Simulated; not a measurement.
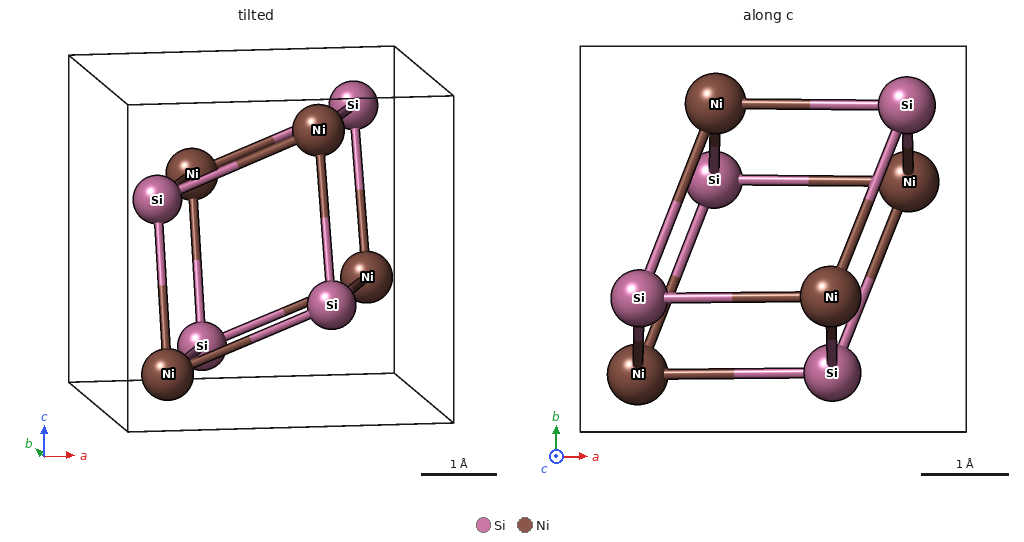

Shown here is a ball-and-stick view of the crystal, taken slightly off an axis and along the c axis. The edges of the conventional unit cell are marked. Cell: a = 4.47 Å, b = 4.47 Å, c = 4.47 Å, α = 90.00°, β = 90.00°, γ = 90.00°.

Starting structure: a structure as deposited in the Crystallography Open Database. Earlier steps of the study may have refined or changed the cell and positions. An electronic-structure calculation with the program was run on it.

### Notes on the structure:

The material is SiNi. The space group is P2_13 (No. 198); the lattice is primitive cubic. The cell holds 8 atoms (4 Si, 4 Ni), Z = 4. Around each Si lie seven Ni at about 2.3 to 2.4 Å. The coordination shell of Ni holds seven Si at about 2.3 to 2.4 Å. The bonds build a three-dimensional framework.

Level of theory and settings: DFT PBEsol, scalar-relativistic, plane waves, PAW, a kinetic-energy cutoff of 420 eV, k-grid 8×8×8, Gaussian smearing of 0.1 eV, no spin polarisation (a spin-restricted run, not always the ground state).

### Does it come out as a metal, or with a gap?

A metal: bands cross the Fermi level.

### How are the electrons shared out in a Bader analysis?

Si +0.39 e; Ni -0.39 e.

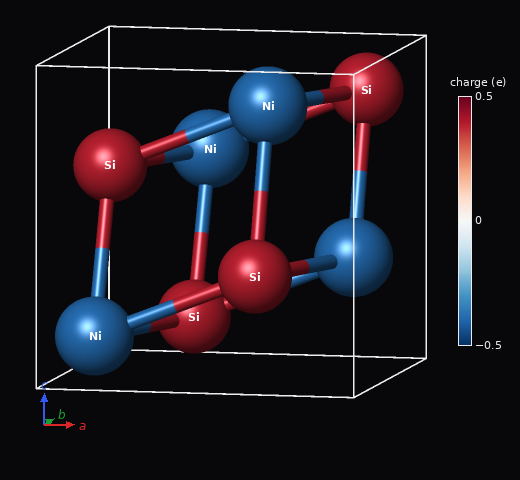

The atoms coloured by those charges. The run's cell of 8 atoms is drawn.

### Are forces and stress small enough to call this relaxed?

Yes. All forces vanish to within 0.01 eV/Å. The pressure is 0.0 GPa, close to zero.

Run time: a run of the PBEsol single point behind this (8 atoms in its input) needed 2.5 min (wall time) on 2 threads of AMD EPYC 7R43 (Zen 3), with a peak memory of 0.69 GiB. Command: `dft run input.yaml --threads 2 --pin off --max-ram 5120MiB --backend cpu --events-out ev --progress --plain --runs-dir out`. The host was shared with other jobs. The program was a development build.
